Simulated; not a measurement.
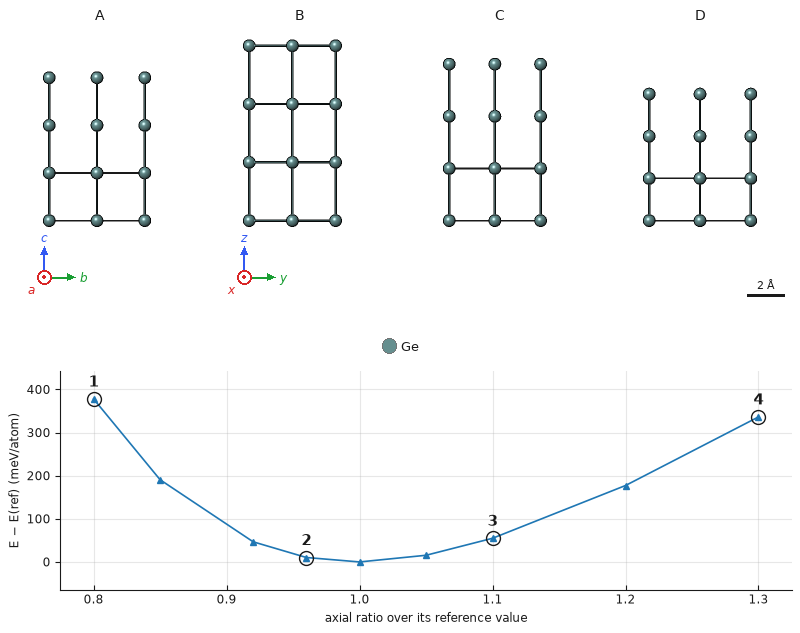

A scan of a crystal of Ge (Cmmm): the ratio of the cell's length along z to its lengths across, counted as 1 for the reference, is changed at fixed volume (a c/a path), with the atoms kept at their fractional coordinates. x, y and z are the Cartesian axes of the input. The frames are shuffled; the numbered points of the plot belong to them. The picture is a ball-and-stick view of the conventional cell (2 times the calculation's cell), repeated 3 × 1 × 3 with one cell outlined, seen along the a axis. Lengths and directions refer to the drawn axes.

The calculation used DFT PBE, scalar-relativistic, plane waves, PAW. Settings: plane-wave cutoff 420 eV; k-point mesh 22 × 22 × 20; occupations gaussian; smearing width 0.15 eV; no spin polarisation. Energies (free energies at the smearing named) are counted from the cell as listed in its source, which wasn't relaxed.

**Match the frames to the points.**

Point 1 is frame D (the relative ratio 0.80, 378 meV/atom); 2 is frame A (the relative ratio 0.96, 10 meV/atom); 3 is frame C (the relative ratio 1.10, 55 meV/atom); 4 is frame B (the relative ratio 1.30, 336 meV/atom). Of the computed points the lowest is at the relative ratio 1.00, 0 meV/atom. The unrelaxed reference is under a pressure of −0.7 GPa. The distortion keeps the space group Cmmm. At the relative ratio 1.30 the cell of the drawing goes a 2.794 → 2.560 Å, b 5.201 → 4.765 Å, c 2.698 → 3.214 Å.

Cost: 9 of the runs behind this (PBE single point) took 20 to 41 s of wall time each (median 28 s), on one thread of Intel Xeon at 2.7 GHz. Launch command: `dft run input.yaml --threads 1 --pin off --max-ram 2560MiB --backend cpu --events-out ev --progress --plain --runs-dir out`. The hosts were shared, so the times are rough. The program was a development build.
